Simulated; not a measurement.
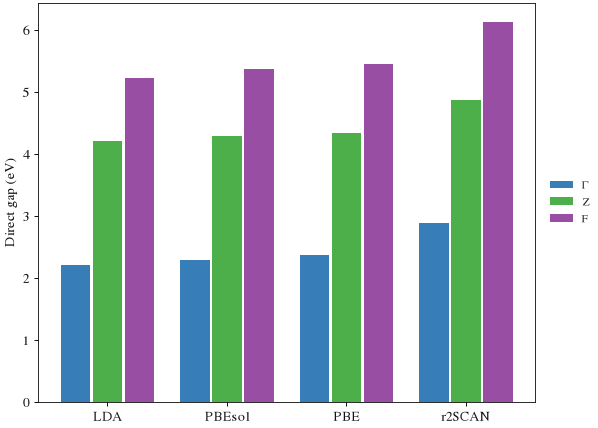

Direct gap at each named k point, by several methods on one cell of SnO2, space group R-3m (No. 166), 3 atoms in the primitive cell, volume scaled by a factor 0.96; a = 3.190 Å, c = 14.207 Å (hexagonal axes). All runs are without spin-orbit coupling and carry no moments. In reduced coordinates of the cell that was run, Z is (0.5, 0.5, 0.5) and F is (0.5, 0.5, 0). The cell is at 6 GPa in PBE. The smallest gap is indirect or lies off these points.

**Does r2SCAN open these direct gaps by one amount over PBE?**

The shifts are +0.53 eV at Γ, +0.54 eV at Z and +0.68 eV at F, and at points that aren't plotted +0.69 eV (L): over the named points that both runs hold, a spread of 0.16 eV on a mean of 0.61 eV, so one shift describes them only roughly.

**How do the methods rank at Γ?**

From low to high: LDA 2.20, PBEsol 2.29, PBE 2.36, r2SCAN 2.89 eV.

| method | program | Γ (eV) | Z (eV) | F (eV) |
| --- | --- | --- | --- | --- |
| LDA | LAPW | 2.20 | 4.21 | 5.22 |
| PBEsol | LAPW | 2.29 | 4.28 | 5.36 |
| PBE | LAPW | 2.36 | 4.33 | 5.44 |
| r2SCAN | LAPW | 2.89 | 4.87 | 6.12 |

Settings. LDA: all-electron LAPW, 10×10×10 k mesh, Fermi-Dirac smearing of 0.05 eV. PBEsol: all-electron LAPW, 10×10×10 k mesh, Fermi-Dirac smearing of 0.05 eV. PBE: all-electron LAPW, 10×10×10 k mesh, Fermi-Dirac smearing of 0.05 eV. r2SCAN: all-electron LAPW, 10×10×10 k mesh, Fermi-Dirac smearing of 0.05 eV.

LDA, GGA and most meta-GGA functionals understate gaps. The usual form of SnO2 is rutile. Over all k points computed the smallest gap is 2.04 eV in LDA, 2.13 eV in PBEsol, 2.21 eV in PBE and 2.74 eV in r2SCAN, from the valence top at (0, 0.2, −0.2) in reduced coordinates to the conduction bottom at Γ. In reduced coordinates of the cell that was run, L is (0.5, 0, 0).

Wall-clock times with 3 atoms in the input: PBEsol single point, 24 s; LDA single point, 25 s; r2SCAN single point, 35 s; PBE single point, 44 s. They ran on 2 threads of various AMD EPYC, Arm Neoverse and Intel Xeon processors. Launch command of the longest: `dft run input.yaml --threads 2 --pin off --max-ram 6144MiB --backend cpu --events-out ev --progress --plain --runs-dir out`. This isn't a like-for-like benchmark. The hosts were shared, and the program was a development build.
